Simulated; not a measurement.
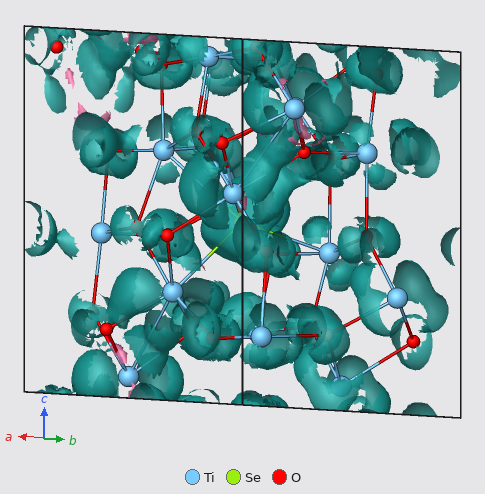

Figure 1: Se on an oxygen site in TiO2 (48-site supercell, charge −1 at the neutral defect's positions). Change of density from the neutral defect, for each electron added, positive where density is gained: teal surfaces at +0.003 and pink ones at −0.003 1/Å³, in the supercell (defect at the centre) seen along [110] (the regions close to the nuclei are left out). Cores are masked to 1.0 Å (Ti), 0.8 Å (Se) and 0.6 Å (O).

Host space group Imma; k mesh 2×2×2, Gaussian smearing of 0.05 eV; spin-polarised; the charge is compensated by a uniform background, with no correction for the cell's size. The Se atom has relaxed 0.7 Å away from where it was put; distances are from its end position. The host cell comes from a database of computed structures, not from a measurement. Periodic copies of the defect are only 6.6 Å apart, so its states may overlap. The defect started at one place with small seeded moments; other sites and spin states weren't tried.

Theory: DFT PBE, scalar-relativistic, plane waves, PAW.

Core electrons are frozen (PAW), so the fields are smoothed inside the atomic spheres.

### Where does the charge come from or go?

The map is the change of the whole density, so it holds the host's screening as well as the carrier: under 10 % of it stands above the even share that like atoms far from the site hold, and about 25 % lies on the eleven atoms within 2.8 Å of the site, out of 48.
Shares are sums over atomic cells sized by the Bader volumes.
The moment goes from 0.0 to 0.9 μB; a value that isn't whole means levels partly filled under the smearing.
The moment changes by about one μB, so the electron added is of one spin; this alone doesn't say whether it belongs to the defect or to a host band.

Run times: 4 timed runs behind this (inputs of 48 atoms) took 26 s to 23 min of wall time each, on 4 threads of Arm Neoverse N1. Launch command: `dft run input.yaml --threads 4 --pin off --max-ram 10240MiB --backend cpu --events-out ev --progress --plain --runs-dir out`. The machines were shared, and the program was a development build.
